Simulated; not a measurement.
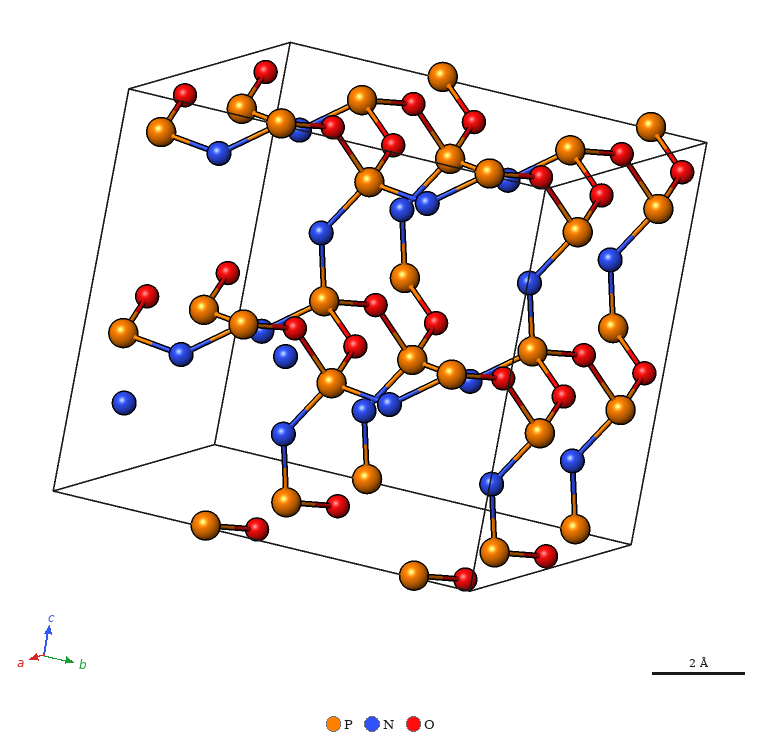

Figure 1. The starting structure (ball-and-stick view of the cell of the calculation, seen slightly off an axis).

P16N17O16: geometry relaxation (part 1 of 4)

System: P16N17O16 (defect cell, 49 atoms in the cell).
Method: DFT PBE, scalar-relativistic, plane waves, PAW, spin-polarised.

The structure derives from a Materials Project entry. It belongs to a series of runs on one base structure; here: N interstitial, charge +0, atoms relaxed at the host's cell.

What the program printed
```
Engine: dft, x86_64-unknown-linux-gnu
Pseudopotentials: kind: paw
Pseudopotential: P, paw, valence charge 5, recommended cutoff 420 eV (normal), P.paw
Pseudopotential: N, paw, valence charge 5, recommended cutoff 420 eV (normal), N.paw
Pseudopotential: O, paw, valence charge 6, recommended cutoff 420 eV (normal), O.paw
Functional definition: PBE
  parameter kappa = 0.804
  parameter beta = 0.06672455060314922
  exchange = pbe_x(kappa = kappa, mu = beta*pi^2/3)
  correlation = pbe_c(beta = beta)
Crystal: 49 atoms, lattice volume = 627.268 Å³
Basis set: ecut = 420 eV, 12261 PW (Γ), exchange–correlation on 128×128×128 points (8 copies of the dense FFT grid, shifted against one another)
Bands: 180, of which v1, the nominal top of the filled ones, is band 131 counted from 1 (130 counted from 0)
Symmetry: 1 space group operations
Space group: P1 (ITA 1), of the structure as read, at distance tolerance 8.6e-5 Å
Magnetic group: BNS 1.1 (UNI 1), of the structure as read, at distance tolerance 8.6e-5 Å
k-points: 4 of 8 (time reversal used)
Non-local potential: P, projectors of the file, l = 0: 2, l = 1: 2, l = 2: 2
Non-local potential: N, projectors of the file, l = 0: 2, l = 1: 2, l = 2: 1
Non-local potential: O, projectors of the file, l = 0: 2, l = 1: 2, l = 2: 1
PAW form: soft (Blöchl's): semilocal exchange-correlation on the pseudo side does not see the compensation charge
PAW one-centre angular grid: P, 110 points (default); XC on 64 Gauss nodes
PAW one-centre angular grid: N, 110 points (default); XC on 64 Gauss nodes
PAW one-centre angular grid: O, 110 points (default); XC on 64 Gauss nodes
Starting moments: Σ|m| = 1 μB on 5 of 49 sites
Initial wavefunctions: pseudopotential atomic-orbital guess
Functional: x = pbe(κ = 0.804, μ = 0.2195149727645171), c = pbe(β = 0.06672455060314922)
SCF iter   1: F=—  HF=-27750.327908 eV  |F-HF|=—  |Δ(HF+E_count)|=         —  Δρ=7.79e-2 (↑7.71e-2 ↓7.79e-2)  dr2=1.56e2  dr2_m=6.50e-1  M=1.000 μB ∫|m|=1.103 μB  β_m=0.30  ethr=3.10e-3  ⟨swp⟩=7.2  Hψ=7135  notcnv=0  defer=209
preconditioner: auto → Resta (q_TF=auto, 2.357 Å⁻¹)  ε∞=3.1  [insulator: Δε(μ)=0.023 eV  Ē_g=16.388 eV  σ=0.010 eV  W_gap=0.90  n_scr=144 (ndim 8)  ℏωp=24.0 eV  f_vac=0.085  D(μ)=9.72/eV (n_scr^D=58)  ε∞_Penn≈3.1]
spin=Collinear: Resta preconditioning applied to the charge; magnetization (m = ρ↑ − ρ↓) channel mixes plain (no charge-response kernel on spin).
SCF iter   2: F=—  HF=-27712.852089 eV  |F-HF|=—  |Δ(HF+E_count)|=    3.75e1  Δρ=3.80e-2 (↑3.80e-2 ↓3.80e-2)  dr2=3.55e1  dr2_m=3.59e-1  M=1.000 μB ∫|m|=1.097 μB  β_m=0.30  ethr=3.10e-3  ⟨swp⟩=4.0  Hψ=2722  notcnv=0  defer=343
SCF iter   3: F=—  HF=-27703.852481 eV  |F-HF|=—  |Δ(HF+E_count)|=    9.00e0  Δρ=2.80e-2 (↑2.79e-2 ↓2.80e-2)  dr2=4.34e0  dr2_m=2.37e0  M=3.000 μB ∫|m|=3.076 μB  β_m=0.30  ethr=3.10e-3  ⟨swp⟩=4.5  Hψ=2602  notcnv=0  defer=344
SCF iter   4: F=—  HF=-27704.018323 eV  |F-HF|=—  |Δ(HF+E_count)|=   1.66e-1  Δρ=1.98e-2 (↑1.98e-2 ↓1.97e-2)  dr2=1.99e0  dr2_m=1.33e0  M=3.000 μB ∫|m|=3.020 μB  β_m=0.30  ethr=1.66e-3  ⟨swp⟩=2.2  Hψ=1805  notcnv=0  defer=348
SCF iter   5: F=—  HF=-27704.033852 eV  |F-HF|=—  |Δ(HF+E_count)|=   1.55e-2  Δρ=1.18e-2 (↑1.18e-2 ↓1.17e-2)  dr2=7.99e-2  dr2_m=7.69e-1  M=3.000 μB ∫|m|=3.019 μB  β_m=0.30  ethr=7.62e-4  ⟨swp⟩=3.6  Hψ=1925  notcnv=0  defer=350
SCF iter   6: F=—  HF=-27704.275400 eV  |F-HF|=—  |Δ(HF+E_count)|=   2.42e-1  Δρ=8.70e-3 (↑8.70e-3 ↓8.67e-3)  dr2=2.20e-2  dr2_m=4.28e-1  M=3.000 μB ∫|m|=3.021 μB  β_m=0.30  ethr=3.06e-5  ⟨swp⟩=4.5  Hψ=2605  notcnv=0  defer=341
SCF iter   7: F=—  HF=-27704.408476 eV  |F-HF|=—  |Δ(HF+E_count)|=   1.33e-1  Δρ=6.52e-3 (↑6.52e-3 ↓6.39e-3)  dr2=1.15e-2  dr2_m=2.36e-1  M=3.000 μB ∫|m|=3.022 μB  β_m=0.30  ethr=8.43e-6  ⟨swp⟩=4.0  Hψ=2140  notcnv=0  defer=336
Mixer restart at iter 7: flushing history
spin-set hold released at iteration 7 (site moments contracting): the magnetisation degrees of freedom join the quasi-Newton model from the next iteration; the mixer history was flushed
SCF iter   8: F=—  HF=-27704.481168 eV  |F-HF|=—  |Δ(HF+E_count)|=   7.27e-2  Δρ=4.86e-3 (↑4.86e-3 ↓4.70e-3)  dr2=7.75e-3  dr2_m=1.30e-1  M=3.000 μB ∫|m|=3.024 μB  β_m=0.65  ethr=4.42e-6  ⟨swp⟩=3.5  Hψ=2288  notcnv=0  defer=336
SCF iter   9: F=—  HF=-27704.569640 eV  |F-HF|=—  |Δ(HF+E_count)|=   8.85e-2  Δρ=2.10e-4 (↑2.07e-4 ↓2.10e-4)  dr2=8.23e-4  dr2_m=1.01e-4  M=3.000 μB ∫|m|=3.027 μB  β_m=0.77  ethr=2.97e-6  ⟨swp⟩=4.9  Hψ=2729  notcnv=0  defer=336
SCF iter  10: F=—  HF=-27704.569796 eV  |F-HF|=—  |Δ(HF+E_count)|=   1.57e-4  Δρ=1.21e-4 (↑1.21e-4 ↓1.03e-4)  dr2=2.58e-4  dr2_m=6.90e-6  M=3.000 μB ∫|m|=3.026 μB  β_m=0.76  ethr=3.15e-7  ⟨swp⟩=2.1  Hψ=2518  notcnv=0  defer=336
SCF iter  11: F=—  HF=-27704.569813 eV  |F-HF|=—  |Δ(HF+E_count)|=   1.62e-5  Δρ=4.35e-5 (↑3.95e-5 ↓4.35e-5)  dr2=3.73e-5  dr2_m=5.86e-7  M=3.000 μB ∫|m|=3.026 μB  β_m=0.75  ethr=9.89e-8  ⟨swp⟩=3.0  Hψ=2207  notcnv=0  defer=336
SCF iter  12: F=-27704.569823 eV  HF=-27704.569821 eV  |F-HF|=1.58e-6  |Δ(HF+E_count)|=   8.79e-6  Δρ=9.82e-6 (↑9.75e-6 ↓9.82e-6)  dr2=2.74e-6  dr2_m=4.88e-8  M=3.000 μB ∫|m|=3.026 μB  ethr=5.99e-9  ⟨swp⟩=20.2  Hψ=10680  notcnv=0
SCF 1 converged in 12 iterations: F = -27704.569823 eV  dr2 = 2.74e-6
  greatest PAW one-centre occupation: 0.873 electrons in one spin orbital (limit 2), on the N atom at site 48 (counted from 0), in its partial waves of l = 0
relax step   1: F+E_penalty+E_count = -27704.56982300 eV  Δ(F+E_penalty+E_count) = +0.000e0 eV  max|allowed force component| = 1.114e0 eV/Å  Δτ_max = 0.0000 Å  (12 SCF iters, dr2 threshold 1.56e-5 eV, accepted)
Initial density: handed on by an earlier stage of this run
Starting moments: Σ|m| = 1 μB on 5 of 49 sites; this step starts from the density that it was given
Initial wavefunctions: those handed on with the density
iter 1 solved again at ethr=1.86e-5 eV; its pass at ethr=3.10e-3 eV (dr2=4.85e-2 eV) is discarded
SCF iter   1: F=—  HF=-27704.677846 eV  |F-HF|=—  |Δ(HF+E_count)|=         —  Δρ=3.04e-3 (↑3.04e-3 ↓2.35e-3)  dr2=4.98e-2  dr2_m=2.42e-2  M=3.000 μB ∫|m|=3.029 μB  β_m=0.30  ethr=1.86e-5  ⟨swp⟩=3.1  Hψ=4970  notcnv=0  defer=351
preconditioner: auto → Resta (q_TF=auto, 2.357 Å⁻¹)  ε∞=3.3  [insulator: Δε(μ)=2.425 eV  Ē_g=15.731 eV  σ=0.010 eV  W_gap=1.00  n_scr=144 (ndim 8)  ℏωp=24.0 eV  f_vac=0.145  D(μ)=0.00/eV (n_scr^D=0)  ε∞_Penn≈3.3]
spin=Collinear: Resta preconditioning applied to the charge; magnetization (m = ρ↑ − ρ↓) channel mixes plain (no charge-response kernel on spin).
SCF iter   2: F=—  HF=-27704.682678 eV  |F-HF|=—  |Δ(HF+E_count)|=   4.83e-3  Δρ=2.16e-3 (↑2.16e-3 ↓1.78e-3)  dr2=1.99e-2  dr2_m=1.45e-2  M=3.000 μB ∫|m|=3.031 μB  β_m=0.62  ethr=1.86e-5  ⟨swp⟩=2.5  Hψ=1482  notcnv=0  defer=351
SCF iter   3: F=—  HF=-27704.698228 eV  |F-HF|=—  |Δ(HF+E_count)|=   1.55e-2  Δρ=6.44e-4 (↑3.54e-4 ↓6.44e-4)  dr2=1.20e-3  dr2_m=1.11e-3  M=3.000 μB ∫|m|=3.028 μB  β_m=0.71  ethr=7.62e-6  ⟨swp⟩=3.5  Hψ=2484  notcnv=0  defer=351
SCF iter   4: F=—  HF=-27704.699419 eV  |F-HF|=—  |Δ(HF+E_count)|=   1.19e-3  Δρ=2.42e-4 (↑1.49e-4 ↓2.42e-4)  dr2=3.19e-4  dr2_m=1.40e-4  M=3.000 μB ∫|m|=3.028 μB  β_m=0.77  ethr=4.61e-7  ⟨swp⟩=2.6  Hψ=2287  notcnv=0  defer=351
SCF iter   5: F=-27704.699497 eV  HF=-27704.699514 eV  |F-HF|=1.63e-5  |Δ(HF+E_count)|=   9.48e-5  Δρ=4.43e-5 (↑4.43e-5 ↓3.78e-5)  dr2=2.57e-5  dr2_m=2.02e-6  M=3.000 μB ∫|m|=3.028 μB  ethr=2.97e-8  ⟨swp⟩=15.4  Hψ=9578  notcnv=0
SCF 2 converged in 5 iterations: F = -27704.699497 eV  dr2 = 2.57e-5
[... from here on the iterations of each SCF are left out, up to the last one ...]
relax step   2: F+E_penalty+E_count = -27704.69949722 eV  Δ(F+E_penalty+E_count) = -1.297e-1 eV  max|allowed force component| = 7.308e-1 eV/Å  Δτ_max = 0.0526 Å  (5 SCF iters, dr2 threshold 7.76e-5 eV, accepted)
preconditioner: auto → Resta (q_TF=auto, 2.357 Å⁻¹)  ε∞=3.3  [insulator: Δε(μ)=2.621 eV  Ē_g=15.765 eV  σ=0.010 eV  W_gap=1.00  n_scr=144 (ndim 8)  ℏωp=24.0 eV  f_vac=0.145  D(μ)=0.00/eV (n_scr^D=0)  ε∞_Penn≈3.3]
spin=Collinear: Resta preconditioning applied to the charge; magnetization (m = ρ↑ − ρ↓) channel mixes plain (no charge-response kernel on spin).
SCF 3 converged in 6 iterations: F = -27704.828308 eV  dr2 = 1.13e-5
relax step   3: F+E_penalty+E_count = -27704.82830758 eV  Δ(F+E_penalty+E_count) = -1.288e-1 eV  max|allowed force component| = 2.394e-1 eV/Å  Δτ_max = 0.0959 Å  (6 SCF iters, dr2 threshold 3.34e-5 eV, accepted)
preconditioner: auto → Resta (q_TF=auto, 2.357 Å⁻¹)  ε∞=3.3  [insulator: Δε(μ)=2.697 eV  Ē_g=15.749 eV  σ=0.010 eV  W_gap=1.00  n_scr=144 (ndim 8)  ℏωp=24.0 eV  f_vac=0.144  D(μ)=0.00/eV (n_scr^D=0)  ε∞_Penn≈3.3]
spin=Collinear: Resta preconditioning applied to the charge; magnetization (m = ρ↑ − ρ↓) channel mixes plain (no charge-response kernel on spin).
SCF 4 converged in 7 iterations: F = -27704.886053 eV  dr2 = 4.43e-6
relax step   4: F+E_penalty+E_count = -27704.88605255 eV  Δ(F+E_penalty+E_count) = -5.774e-2 eV  max|allowed force component| = 1.811e-1 eV/Å  Δτ_max = 0.1577 Å  (7 SCF iters, dr2 threshold 6.15e-6 eV, accepted)
preconditioner: auto → Resta (q_TF=auto, 2.357 Å⁻¹)  ε∞=3.3  [insulator: Δε(μ)=2.630 eV  Ē_g=15.752 eV  σ=0.010 eV  W_gap=1.00  n_scr=144 (ndim 8)  ℏωp=24.0 eV  f_vac=0.145  D(μ)=0.00/eV (n_scr^D=0)  ε∞_Penn≈3.3]
spin=Collinear: Resta preconditioning applied to the charge; magnetization (m = ρ↑ − ρ↓) channel mixes plain (no charge-response kernel on spin).
SCF 5 converged in 7 iterations: F = -27704.902269 eV  dr2 = 1.32e-6
relax step   5: F+E_penalty+E_count = -27704.90226906 eV  Δ(F+E_penalty+E_count) = -1.622e-2 eV  max|allowed force component| = 4.676e-2 eV/Å  Δτ_max = 0.0545 Å  (7 SCF iters, dr2 threshold 3.52e-6 eV, accepted)
SCF iter   1: F=—  HF=-27704.902600 eV  |F-HF|=—  |Δ(HF+E_count)|=         —  Δρ=5.96e-4 (↑5.96e-4 ↓4.87e-4)  dr2=2.62e-3  dr2_m=6.84e-4  M=3.000 μB ∫|m|=3.034 μB  β_m=0.30  ethr=1.09e-5  ⟨swp⟩=4.0  Hψ=2907  notcnv=0  defer=347
preconditioner: auto → Resta (q_TF=auto, 2.357 Å⁻¹)  ε∞=3.3  [insulator: Δε(μ)=2.616 eV  Ē_g=15.741 eV  σ=0.010 eV  W_gap=1.00  n_scr=144 (ndim 8)  ℏωp=24.0 eV  f_vac=0.145  D(μ)=0.00/eV (n_scr^D=0)  ε∞_Penn≈3.3]
spin=Collinear: Resta preconditioning applied to the charge; magnetization (m = ρ↑ − ρ↓) channel mixes plain (no charge-response kernel on spin).
SCF iter   2: F=—  HF=-27704.902486 eV  |F-HF|=—  |Δ(HF+E_count)|=   1.14e-4  Δρ=4.27e-4 (↑4.27e-4 ↓3.66e-4)  dr2=1.23e-3  dr2_m=4.15e-4  M=3.000 μB ∫|m|=3.034 μB  β_m=0.65  ethr=1.01e-6  ⟨swp⟩=2.0  Hψ=2041  notcnv=0  defer=347
SCF iter   3: F=—  HF=-27704.902767 eV  |F-HF|=—  |Δ(HF+E_count)|=   2.81e-4  Δρ=9.89e-5 (↑5.42e-5 ↓9.89e-5)  dr2=4.17e-5  dr2_m=1.99e-5  M=3.000 μB ∫|m|=3.034 μB  β_m=0.72  ethr=4.70e-7  ⟨swp⟩=2.5  Hψ=1929  notcnv=0  defer=347
SCF iter   4: F=—  HF=-27704.902821 eV  |F-HF|=—  |Δ(HF+E_count)|=   5.37e-5  Δρ=4.40e-5 (↑2.77e-5 ↓4.40e-5)  dr2=1.16e-5  dr2_m=4.18e-6  M=3.000 μB ∫|m|=3.034 μB  β_m=0.77  ethr=1.60e-8  ⟨swp⟩=3.0  Hψ=2337  notcnv=0  defer=347
SCF iter   5: F=—  HF=-27704.902824 eV  |F-HF|=—  |Δ(HF+E_count)|=   3.07e-6  Δρ=8.54e-6 (↑8.38e-6 ↓8.54e-6)  dr2=8.54e-7  dr2_m=1.87e-7  M=3.000 μB ∫|m|=3.034 μB  β_m=0.76  ethr=4.46e-9  ⟨swp⟩=2.2  Hψ=2176  notcnv=0  defer=347
SCF iter   6: F=-27704.902824 eV  HF=-27704.902824 eV  |F-HF|=2.10e-8  |Δ(HF+E_count)|=   3.68e-8  Δρ=2.49e-6 (↑2.49e-6 ↓2.06e-6)  dr2=8.25e-8  dr2_m=5.81e-9  M=3.000 μB ∫|m|=3.034 μB  ethr=3.83e-11  ⟨swp⟩=13.1  Hψ=8770  notcnv=0
SCF 6 converged in 6 iterations: F = -27704.902824 eV  dr2 = 8.25e-8
relax step   6: F+E_penalty+E_count = -27704.90282379 eV  Δ(F+E_penalty+E_count) = -5.547e-4 eV  max|allowed force component| = 9.916e-3 eV/Å  Δτ_max = 0.0093 Å  (6 SCF iters, accepted)
```

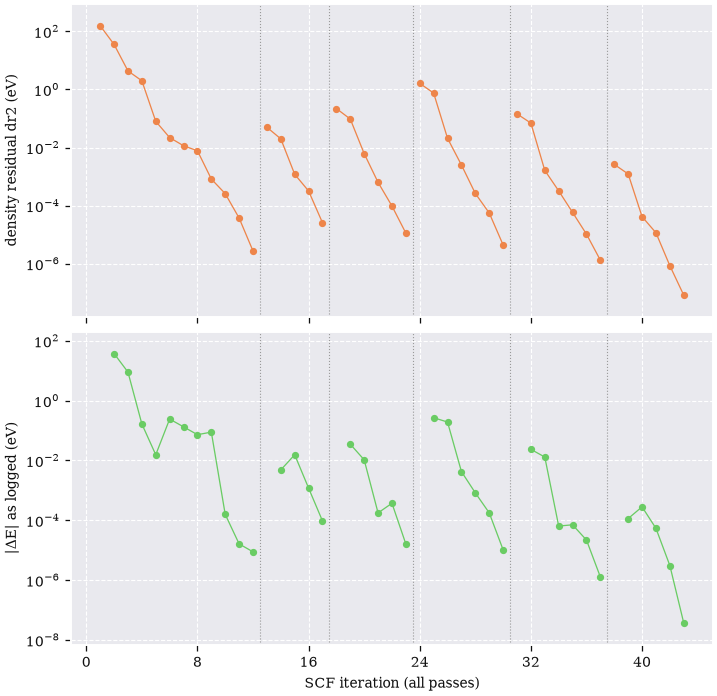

Figure 2. Convergence of the self-consistent field: density residual dr2 and size of the energy change against the SCF iteration. The dotted lines part the SCF passes of the relaxation: geometry steps, rejected trials and re-solves on a re-selected basis. The 6 passes take 5 to 12 iterations each, 43 in all.

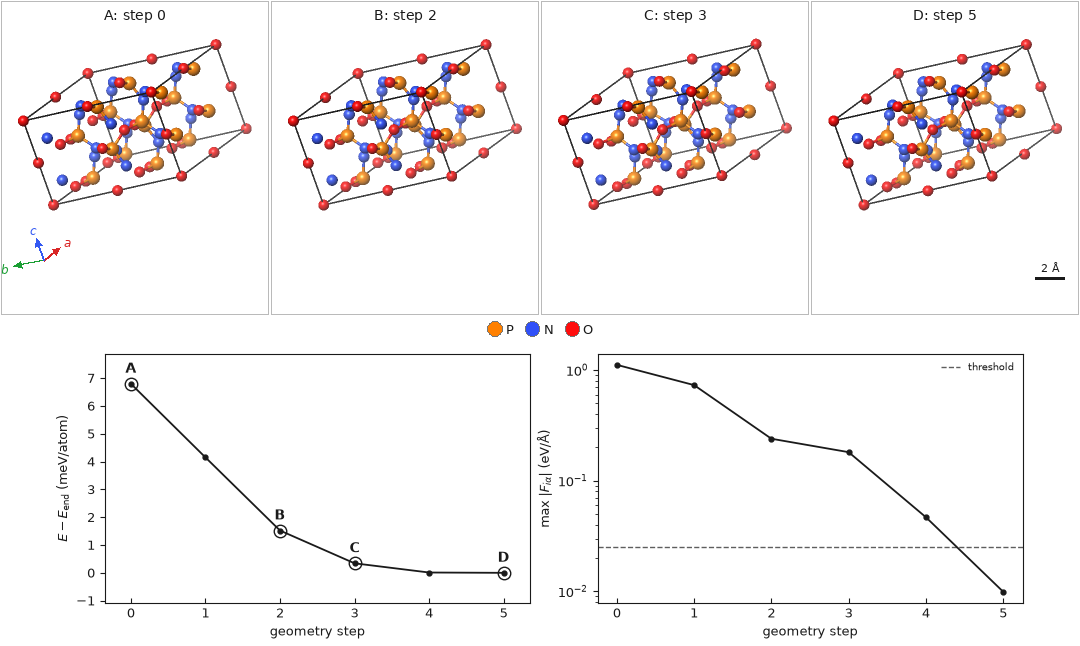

Figure 3. Frames of the relaxation (ball-and-stick view of the cell of the calculation (origin shifted), seen at an oblique angle) above the curves, on which the letters mark them (the first geometry is step 0 here and step 1 in the log).

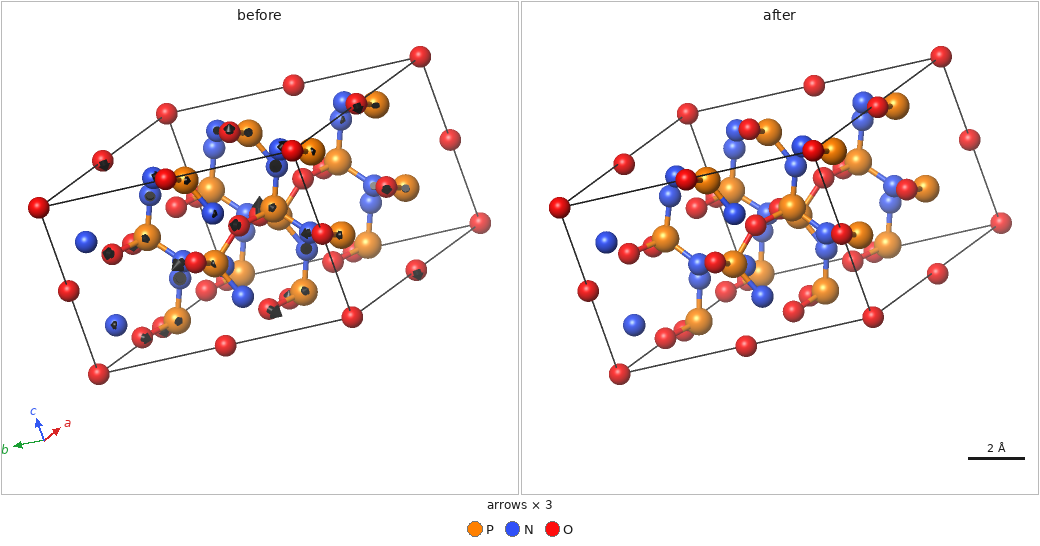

Figure 4. Before (left) and after (right) the relaxation, at one scale (ball-and-stick view of the cell of the calculation (origin shifted), seen at an oblique angle). The black arrows give the displacements, magnified 3 times. O45 moves most: 0.24 Å. Largest moves by element: O 0.24 Å, N 0.21 Å, P 0.09 Å. The cell stays as it was. Distances before and after: P10–O46 1.620 → 1.613 Å, P1–N17 1.570 → 1.564 Å, P9–N25 1.570 → 1.575 Å. Among the angles that change: O37–P9–O45 99.4° → 95.3°, N26–P10–O46 107.9° → 104.2°, P1–N17–P13 135.7° → 139.3°. Over 5 geometry steps the energy falls by 6.8 meV per atom. The largest force component goes from 1.1 to 0.0099 eV/Å. (Atoms are counted from 1 in the order of the input.)

```
SCF converged after 6 iterations
Magnetization: 3.0000 μB (132.0000 up, 129.0000 down)
Absolute magnetization: 3.0346 μB (∫|ρ↑−ρ↓|, with the PAW one-centre terms)
Spin contamination: 0.0043 ħ² per cell (⟨S²⟩ above its minimum at these occupations)
```

Cost: the PBE relaxation behind this (49 atoms in its input) needed 4.2 min (wall time) on 4 threads (processor not recorded). Launch command: `dft run input.yaml --threads 4 --pin off --max-ram 6144MiB --backend cpu --events-out ev --progress --plain --runs-dir out`. The program was a development build.
